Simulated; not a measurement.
**Energy of TiSi along a strain of the cell**

System: TiSi (Cmmm, 2 atoms in the cell).
Method: DFT PBEsol, scalar-relativistic, plane waves, PAW, no spin polarisation.

The 5 runs differ only in the geometry, by a strain of the cell at fixed fractional positions. Against run 3, the strain is εxx = η and εyy = η. The structure derives from a Materials Project entry.

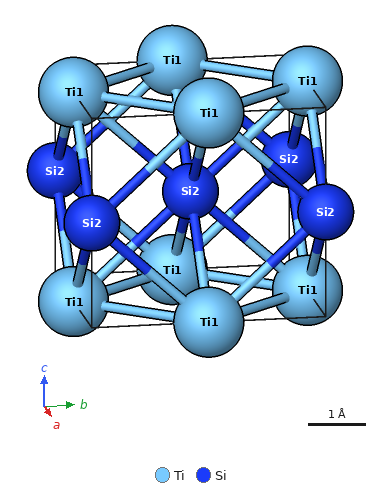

Figure 1. The structure of run 3 (ball-and-stick view of the cell 2 times as large as that of the calculation, set on its symmetry axes, seen slightly off an axis; atoms are numbered from 1 in the order of the input). An atom can appear more than once, as a periodic image.

### Input of run 3
```yaml
crystal:
  lattice:
    - [1.816178, -2.117624, 0.0]
    - [1.816178, 2.117624, 0.0]
    - [0.0, 0.0, 3.86099301]
  atoms:
    - { symbol: Ti, position: [0.5, 0.5, 0.0] }
    - { symbol: Si, position: [0.0, 0.0, 0.5] }
basis:
  ecutwfc: 420
kpoints:
  mp_grid: { grid: [18, 18, 12] }
hamiltonian:
  xc: pbesol
scf:
  occupations: { method: gaussian, width: 0.15 }
output:
  forces: true
  stress: true
  eigenvalues: true
```

Command:
```bash
dft run input.yaml --threads 1 --pin off --max-ram 2560MiB --backend cpu --events-out ev --progress --plain --runs-dir out
```

Lattice vectors (Å) and fractional positions of run 3:
```
   1.816178   -2.117624    0.000000
   1.816178    2.117624    0.000000
   0.000000    0.000000    3.860993
Ti  0.500000  0.500000  0.000000
Si  0.000000  0.000000  0.500000
```

Run 4 differs from it as follows:
```diff
-    - [1.816178, -2.117624, 0.0]
-    - [1.816178, 2.117624, 0.0]
+    - [1.84342067, -2.14938836, 0.0]
+    - [1.84342067, 2.14938836, 0.0]
```

### Results, with one run withheld

```csv
run,strain parameter η (%),"free energy per atom, from the lowest run given (meV)",pressure (GPa)
1,−3.0000,1.05,1.38
2,−1.5000,0.00,−2.82
3,0.0000,10.89,−6.43
4,1.5000,?,?
5,3.0000,63.04,−12.21
```

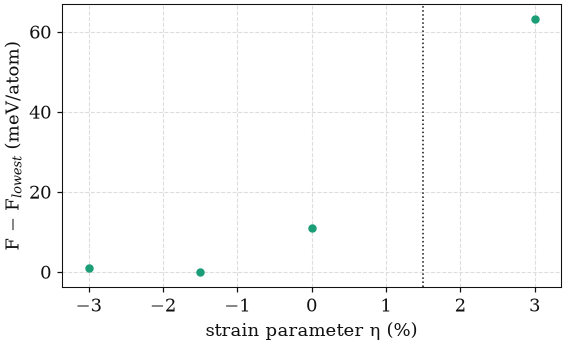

Figure 2. Free energy per atom of the runs given; the dotted line marks run 4.

Fit the runs given and predict run 4.

A quadratic polynomial in the coordinate, fitted to the 4 runs given, misses them by at most 0.40 meV per atom. With x = η + 0.3750, it reads F = 7.0404 + 8.5811 x + 2.3781 x² (meV per atom). At run 4 it gives 31.49 meV per atom, and the run itself gives 32.29. The fit has its minimum at η = −2.1792 %.

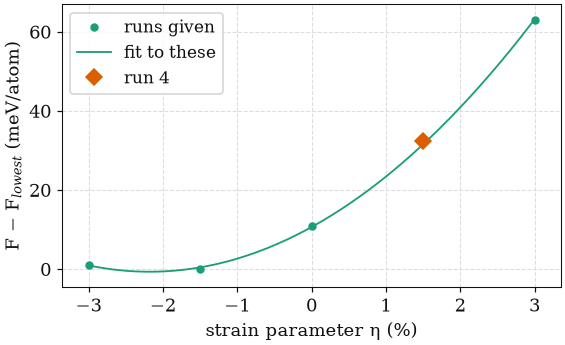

Figure 3. The fit and the withheld run.

### Output, shortened to warnings, some set-up lines, iterations and results (run 4)
```
Basis set: ecut = 420 eV, 589 PW (Γ), exchange–correlation on 40×40×54 points (8 copies of the dense FFT grid, shifted against one another)
Symmetry: 8 space group operations
k-points: 637 of 3888
Initial density: superposition of atomic densities (neutral atoms: chi_scale 0, normalization atom), corrected by the library's trained network
[...]
SCF iter   1: F=—  HF=-3096.570755 eV  |F-HF|=—  |Δ(HF+E_count)|=         —  Δρ=6.95e-3  dr2=1.22e-2  ethr=1.77e-3  ⟨swp⟩=5.0  Hψ=40671  notcnv=0
SCF iter   2: F=—  HF=-3096.568122 eV  |F-HF|=—  |Δ(HF+E_count)|=   2.63e-3  Δρ=3.41e-3  dr2=3.11e-3  ethr=7.63e-5  ⟨swp⟩=1.0  Hψ=12740  notcnv=0
SCF iter   3: F=—  HF=-3096.567474 eV  |F-HF|=—  |Δ(HF+E_count)|=   6.48e-4  Δρ=2.21e-4  dr2=1.28e-5  ethr=1.94e-5  ⟨swp⟩=2.7  Hψ=12030  notcnv=0
SCF iter   4: F=—  HF=-3096.567411 eV  |F-HF|=—  |Δ(HF+E_count)|=   6.35e-5  Δρ=7.66e-5  dr2=3.59e-6  ethr=8.03e-8  ⟨swp⟩=2.0  Hψ=10836  notcnv=0
SCF iter   5: F=-3096.567410 eV  HF=-3096.567410 eV  |F-HF|=1.65e-8  |Δ(HF+E_count)|=   1.14e-6  Δρ=1.33e-5  dr2=2.53e-8  ethr=2.24e-8  ⟨swp⟩=2.0  Hψ=10102  notcnv=0
SCF iter   6: F=-3096.567410 eV  HF=-3096.567410 eV  |F-HF|=1.96e-9  |Δ(HF+E_count)|=   2.01e-8  Δρ=2.73e-6  dr2=2.49e-9  ethr=1.58e-10  ⟨swp⟩=1.6  Hψ=23676  notcnv=0
SCF 1 converged in 6 iterations: F = -3096.567410 eV  dr2 = 2.49e-9
SCF converged after 6 iterations
Free energy (F): -3096.567410 eV
Harris-Foulkes:  -3096.567410 eV  (|F-HF|=1.96e-9)
Internal energy: -3096.554347 eV  (E = F + TS)
E sigma→0 (E₀):  -3096.560878 eV
Entropy (-TS):   -0.013063 eV (-6.531 meV/atom)
Fermi energy:    12.583827 eV
--- Per-component energies (eV) ---
  E_band       = -139.684737
  E_kinetic    = 314.188063
  E_local      = -983.004094  (includes V_loc(G=0)·N_el)
  E_nonlocal   = 34.925551
  E_hartree    = 418.735672
  E_xc         = -152.657246
  E_vxc        = -170.035862  (∫ρ·V_xc dr)
  E_paw        = -1521.487304  (= ΣΔE_a)
  E_vpaw       = -173.228230  (= ΣTr[D̂ρ^β])
  E_aug_tail   = 0.000131  (compensation charges beyond the density's cutoff)
  E_ewald      = -1207.426066
  E_core_change = 0.170945  (= ΣΔE_core)
  E_smearing   = -0.013063  (= −TS)
  E_closure    = 0.000000  (closes the sum)
  Σ components = -3096.567410   (vs F -3096.567410, Δ=0.00e0)
--- Forces (eV/Å), atoms counted from 1 ---
  atom   1  Ti     0.00000000     0.00000000     0.00000000
  atom   2  Si     0.00000000     0.00000000     0.00000000
  max |Σ_I F_I| component: 1.26e-29 eV/Å
--- Stress (GPa, compression-positive) ---
       -9.763316       0.000000       0.000000
        0.000000      -8.840680       0.000000
        0.000000       0.000000      -9.981371
  P = ⅓ Tr σ = -9.5285 GPa (-95.285 kbar)
```

Run times: 5 timed runs behind this (PBEsol single point; inputs of 2 atoms) needed 14 to 19 s of wall time each (median 17 s), on one thread of AMD EPYC 7R43 (Zen 3). The hosts were shared, so the times are rough. The program was a development build.
